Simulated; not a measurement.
# Run report: GaN, single-point calculation (part 1 of 2)

System: GaN (slab, 20 atoms in the cell).
Method: DFT PBEsol, scalar-relativistic, plane waves, PAW, no spin polarisation.

The structure derives from an entry of the Crystallography Open Database. It belongs to a series of runs on one base structure; here: repeats removed: -2.

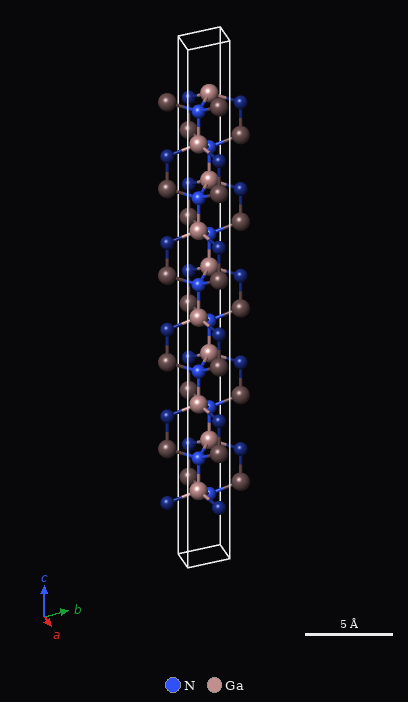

**Figure 1.** The input geometry (ball-and-stick view of the cell of the calculation, with the vacuum cut short, seen slightly off an axis; neighbours outside the cell are drawn fainter).

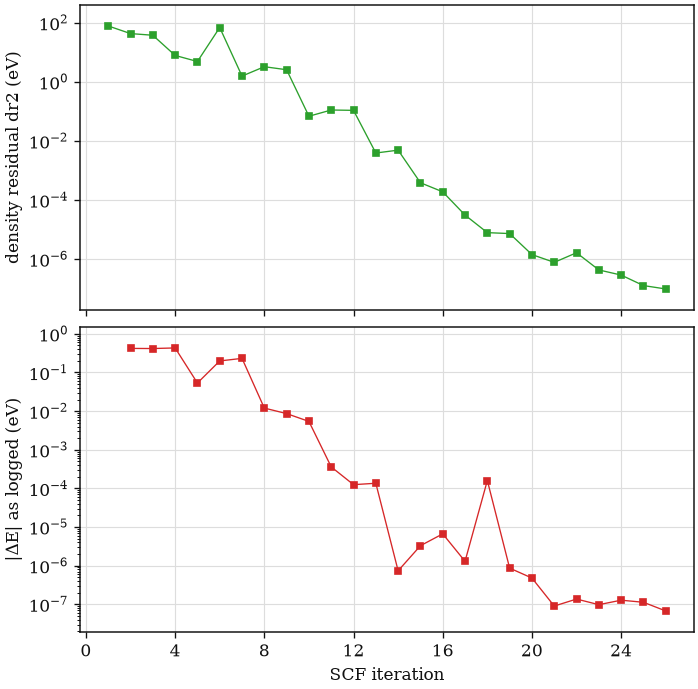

**Figure 2.** Convergence of the self-consistent field: density residual dr2 and size of the energy change against the SCF iteration. The residual falls unevenly and jumps up by a factor of two or more 3 times on the way down.

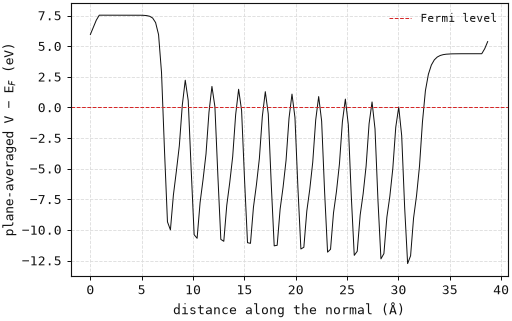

**Figure 3.** Plane average of the electrostatic potential energy of an electron across the cell, from the Fermi level. The vacuum level lies 4.38 eV above the Fermi level on the upper side and 7.53 eV on the lower.

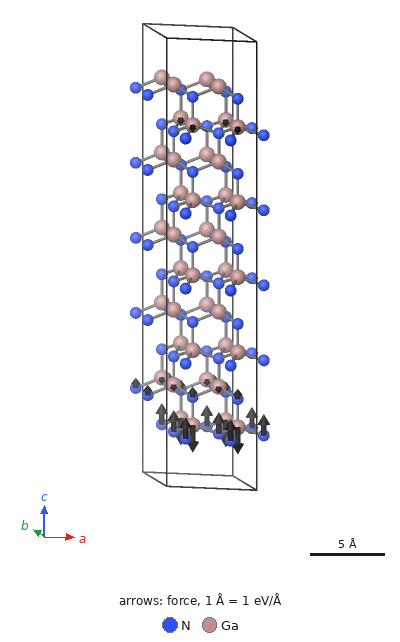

**Figure 4.** Forces on the atoms as black arrows (ball-and-stick view of the 2 × 2 repeat of the cell, with the vacuum cut short, seen slightly off an axis; bonded neighbours outside the cell are drawn too). The largest act on Ga2 (1.89 eV/Å); N1 (1.49 eV/Å); N3 (0.72 eV/Å). Atoms are counted from 1 in the order of the input and aren't labelled in the picture. The geometry is not a stationary point of this energy.

The input that produced these results follows, with the program's output.

### Input
```yaml
crystal:
  lattice:
    - [3.1825784921, 0.0, 0.0]
    - [-1.5912892461, 2.7561938237, 0.0]
    - [0.0, 0.0, 38.9742377885]
  atoms:
    - { symbol: "N", position: [0.3333333333, 0.6666666667, 0.1924348089] }
    - { symbol: Ga, position: [0.6666666667, 0.3333333333, 0.2088513059] }
    - { symbol: "N", position: [0.6666666667, 0.3333333333, 0.2589585739] }
    - { symbol: Ga, position: [0.3333333333, 0.6666666667, 0.2753750709] }
    - { symbol: "N", position: [0.3333333333, 0.6666666667, 0.3254823389] }
    - { symbol: Ga, position: [0.6666666667, 0.3333333333, 0.341898836] }
    - { symbol: "N", position: [0.6666666667, 0.3333333333, 0.3920061039] }
    - { symbol: Ga, position: [0.3333333333, 0.6666666667, 0.408422601] }
    - { symbol: "N", position: [0.3333333333, 0.6666666667, 0.458529869] }
    - { symbol: Ga, position: [0.6666666667, 0.3333333333, 0.474946366] }
    - { symbol: "N", position: [0.6666666667, 0.3333333333, 0.525053634] }
    - { symbol: Ga, position: [0.3333333333, 0.6666666667, 0.541470131] }
    - { symbol: "N", position: [0.3333333333, 0.6666666667, 0.591577399] }
    - { symbol: Ga, position: [0.6666666667, 0.3333333333, 0.6079938961] }
    - { symbol: "N", position: [0.6666666667, 0.3333333333, 0.658101164] }
    - { symbol: Ga, position: [0.3333333333, 0.6666666667, 0.6745176611] }
    - { symbol: "N", position: [0.3333333333, 0.6666666667, 0.7246249291] }
    - { symbol: Ga, position: [0.6666666667, 0.3333333333, 0.7410414261] }
    - { symbol: "N", position: [0.6666666667, 0.3333333333, 0.7911486941] }
    - { symbol: Ga, position: [0.3333333333, 0.6666666667, 0.8075651911] }
basis:
  ecutwfc: 420
kpoints:
  mp_grid: { grid: [9, 9, 1] }
hamiltonian:
  xc: pbesol
scf:
  occupations: { method: gaussian, width: 0.05 }
output:
  forces: true
  stress: true
  eigenvalues: true
efield:
  axis: 3
  dipole_correction: true
  ramp_width: 0.04
```

Launched with:
```bash
dft run input.yaml --threads 1 --pin off --max-ram 2560MiB --backend cpu --events-out ev --progress --plain --runs-dir out
```

### Log
```
Engine: dft, aarch64-unknown-linux-gnu
Pseudopotentials: kind: paw
Pseudopotential: N, paw, valence charge 5, recommended cutoff 420 eV (normal), N.paw
Pseudopotential: Ga, paw, valence charge 13, recommended cutoff 420 eV (normal), Ga.paw
Functional definition: PBEsol
  exchange = pbesol_x
  correlation = pbesol_c
Crystal: 20 atoms, lattice volume = 341.874 Å³
Basis set: ecut = 420 eV, 6743 PW (Γ), exchange–correlation on 48×48×540 points (8 copies of the dense FFT grid, shifted against one another)
Bands: 110, of which v1, the nominal top of the filled ones, is band 90 counted from 1 (89 counted from 0)
Symmetry: 6 space group operations
Space group: P3m1 (ITA 156), of the structure as read, at distance tolerance 7.0e-5 Å
k-points: 12 of 81 (time reversal used)
Non-local potential: N, projectors of the file, l = 0: 2, l = 1: 2, l = 2: 1
Non-local potential: Ga, projectors of the file, l = 0: 2, l = 1: 2, l = 2: 3, l = 3: 1
PAW form: soft (Blöchl's): semilocal exchange-correlation on the pseudo side does not see the compensation charge
PAW frozen core: N, regenerated for the run's functional, and the local potential with it (the file was generated under x = pbe(κ = 0.804, μ = 0.2195149727645171), c = pbe(β = 0.06672455060314922))
PAW frozen core: Ga, regenerated for the run's functional, and the local potential with it (the file was generated under x = pbe(κ = 0.804, μ = 0.2195149727645171), c = pbe(β = 0.06672455060314922))
PAW one-centre angular grid: N, 110 points (default); XC on 64 Gauss nodes
PAW one-centre angular grid: Ga, 590 points (default); XC on 64 Gauss nodes
Initial density: superposition of atomic densities (neutral atoms: chi_scale 0, normalization atom), corrected by the library's trained network
Initial wavefunctions: pseudopotential atomic-orbital guess
Functional: x = pbesol(κ = 0.804, μ = 0.12345679012345678), c = pbesol(β = 0.046)
```

Time and hardware: the PBEsol single point behind this (20 atoms in its input) needed 1.9 min on one thread of Arm Neoverse V1, with a peak memory of 0.75 GiB. The host was shared, so the time is rough. The program was a development build.
